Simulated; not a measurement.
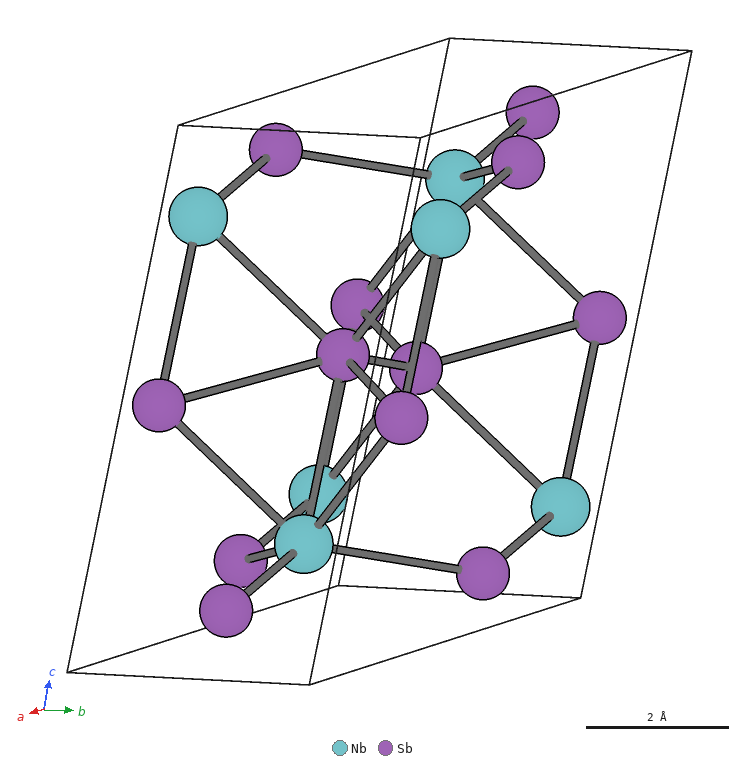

A ball-and-stick picture of a crystal structure, seen slightly off an axis. Atoms at the boundary of the conventional unit cell (the box) are drawn once for each face, edge or corner they touch. Cell: a = 10.28 Å, b = 3.68 Å, c = 8.40 Å, α = 90.00°, β = 120.09°, γ = 90.00°.

Origin of the cell: a measured structure from the Crystallography Open Database. Earlier steps of the study may have refined or changed the cell and positions. An electronic-structure calculation with the program was run on it.

> Characterise what is shown.

The stoichiometry is NbSb₂. The atoms follow space group C2/m (No. 12); the Bravais lattice is base-centred monoclinic. In the cell are 4 Nb, 8 Sb, which makes 4 formula units. Nb bonds to eight Sb at about 2.9 to 3.0 Å. Sb takes two kinds of site: 4i with five Nb at about 2.9 to 3.0 Å; 4i with three Nb and three Sb (about 2.9 Å to Nb, 2.8 to 3.1 Å to Sb). Some metal-metal contacts may not be counted. The bonds build a three-dimensional framework.

Method used: unnamed code, DFT r2SCAN, scalar-relativistic, plane waves, PAW. It ran with a 500 eV plane-wave basis, k-points about 0.18 Å⁻¹ apart, Gaussian smearing of 0.1 eV, no spin polarisation.

> Metal or not?

No gap: in this calculation bands cross the Fermi level.

> List the Bader charges.

Nb +0.94 e; Sb -0.61 to -0.33 e.

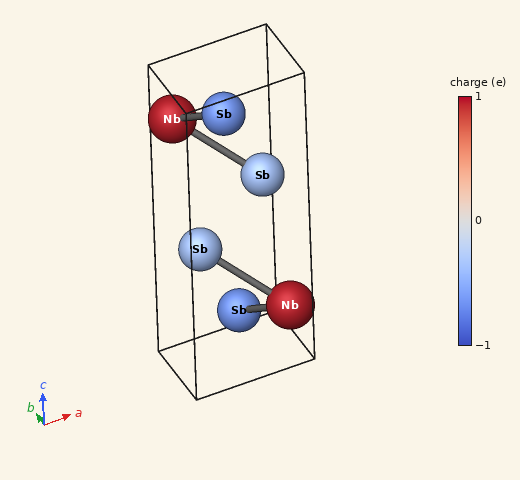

The atoms coloured by those charges. The run's cell of 6 atoms is drawn in a reduced setting, so axes and origin can differ from the first picture.

> Is the structure relaxed at this level of theory?

Yes. All forces vanish to within 0.01 eV/Å. The pressure is 0.0 GPa, close to zero.

The r2SCAN single point behind this (6 atoms in its input) took 10 min of wall time on one thread of Arm Neoverse V1, with a peak memory of 2.1 GiB. Command: `dft run input.yaml --threads 1 --pin off --max-ram 2560MiB --backend cpu --events-out ev --progress --plain --runs-dir out`. The host was shared, and the program was a development build.
